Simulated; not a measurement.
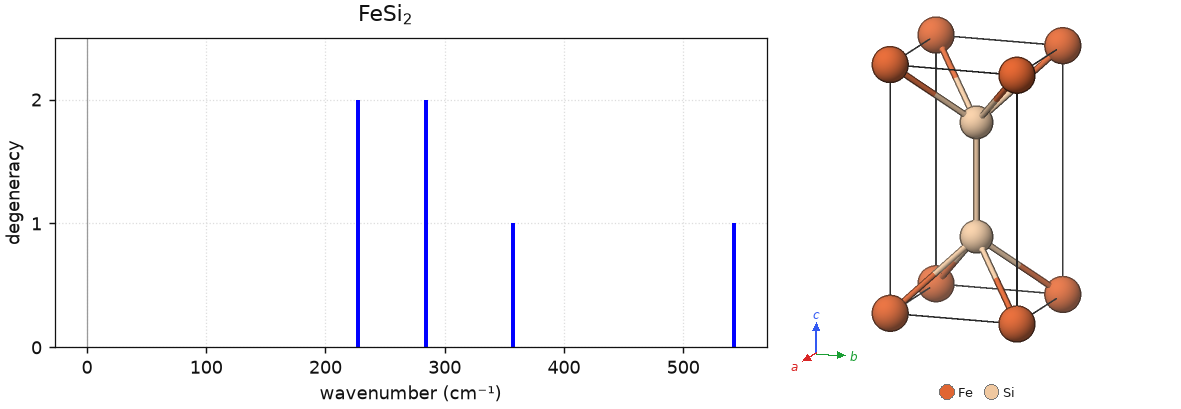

**Figure.** Zone-centre optical phonon frequencies (the three acoustic modes are left out) for FeSi₂, space group P4/mmm (No. 123). The conventional cell is drawn beside the plot.

No frequency is imaginary, so the structure is stable to these displacements (zone-boundary modes weren't tested here). The highest mode lies at 542.8 cm⁻¹. The optical modes lie at 227.7 (×2), 284.7 (×2), 357.2, 542.8 cm⁻¹.

Calculation: harmonic phonon frequencies at the zone centre with atoms at rest in the given cell, without the long-range term of polar modes, the three translations left out, imaginary frequencies are negative; plane waves with PAW datasets, Γ-centred k mesh. Level: LDA, no spin polarisation.

wave cutoff 420 eV; k mesh 16×16×8; occupations Fermi–Dirac; smearing width 0.15 eV; volume relative to the relaxed cell 1.02; phonon method linear response.

Starting cell:
```yaml
crystal:
  lattice:
    - [2.68226, 0.00000, 0.00000]
    - [0.00000, 2.68226, 0.00000]
    - [0.00000, 0.00000, 5.08922]
  atoms:
    - { symbol: Fe, position: [0.00000, 0.00000, 0.00000] }
    - { symbol: Si, position: [0.50000, 0.50000, 0.27036] }
    - { symbol: Si, position: [0.50000, 0.50000, 0.72964] }
```

Keep in mind: metal sensitive to the k mesh; no spin polarisation, a magnetic state may lie lower; unstable at wavevector.

Cost: the LDA phonon run behind this took 2 min of wall time on one thread of Arm Neoverse V1, with a peak memory of 1 GiB. The command was `dft run input.yaml --threads 1 --pin off --max-ram 3072MiB --backend cpu --events-out ev --progress --plain --runs-dir out`. The host was shared, and the program was a development build.
